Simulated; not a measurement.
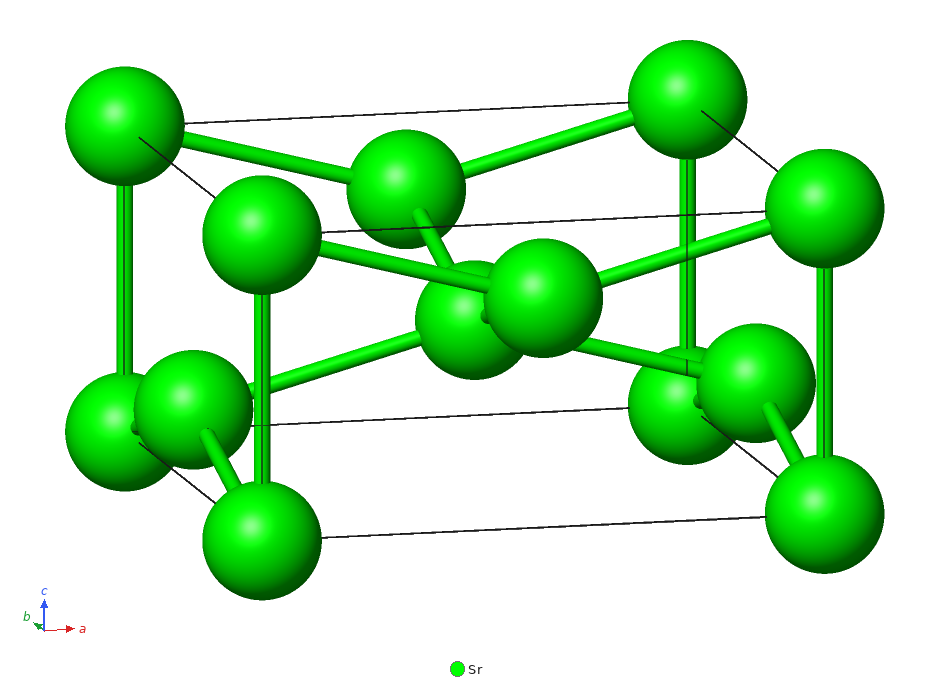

This ball-and-stick model is shown slightly off an axis. The parallelepiped is the conventional unit cell.

Question: How many atoms make up the cell?

Answer: 4 (strontium), counting shared atoms by their share.

Question: To which lattice type does it belong?

Answer: Body-centred tetragonal.

Question: State the space group and its number.

Answer: I4_1/amd (No. 141), with Sr on 4a.

Question: To which structure type does it belong?

Answer: Β-tin type.

Question: How do the bonded atoms link up through the crystal?

Answer: The bonds build a three-dimensional framework.

The cell started as a structure listed in the Materials Project. What is shown is the relaxed result from DFT LDA, scalar-relativistic, plane waves, PAW.

Cost: the LDA cell relaxation behind this (2 atoms in its input) took 13 s on one thread (processor not recorded). The program was a development build.
